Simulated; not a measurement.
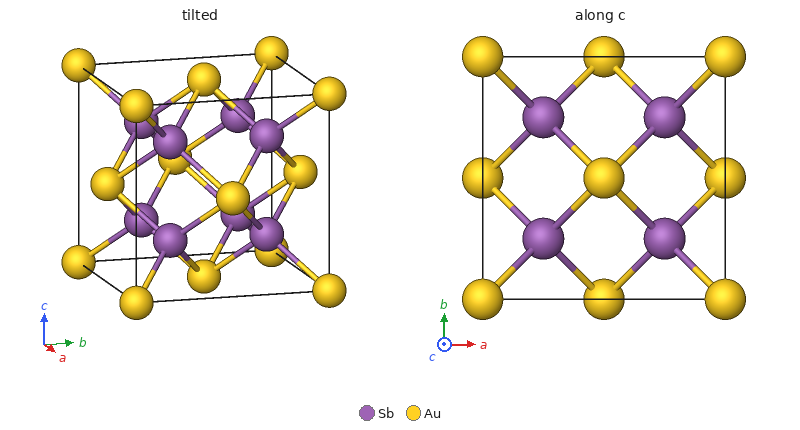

Shown here is a ball-and-stick view of the crystal, taken slightly off an axis and along the c axis. The conventional unit cell is drawn as a box.

Sb₂Au, space group Fm-3m (No. 225), a = 6.74 Å, b = 6.74 Å, c = 6.74 Å, α = 90.00°, β = 90.00°, γ = 90.00°.

Method: DFT PBEsol, scalar-relativistic, plane waves, PAW; wavefunction cutoff 420 eV, k-points about 0.16 Å⁻¹ apart, Gaussian smearing of 0.05 eV, no spin polarisation.

Classify it as metallic or gapped, with the value.

Answer. A metal: bands cross the Fermi level.

Give the pressure and its sign.

Answer. The computed pressure is 1.4 GPa (compressed: it would expand).

The cell started as a structure as deposited in the Crystallography Open Database. The cell was then strained or its atoms displaced on purpose. The program was used for an electronic-structure calculation on it.

Cost: the PBEsol single point behind this (3 atoms in its input) took 0.92 s of wall time on 8 threads of Arm Neoverse V2, with a peak memory of 0.48 GiB. The host was shared, and the program was a development build.
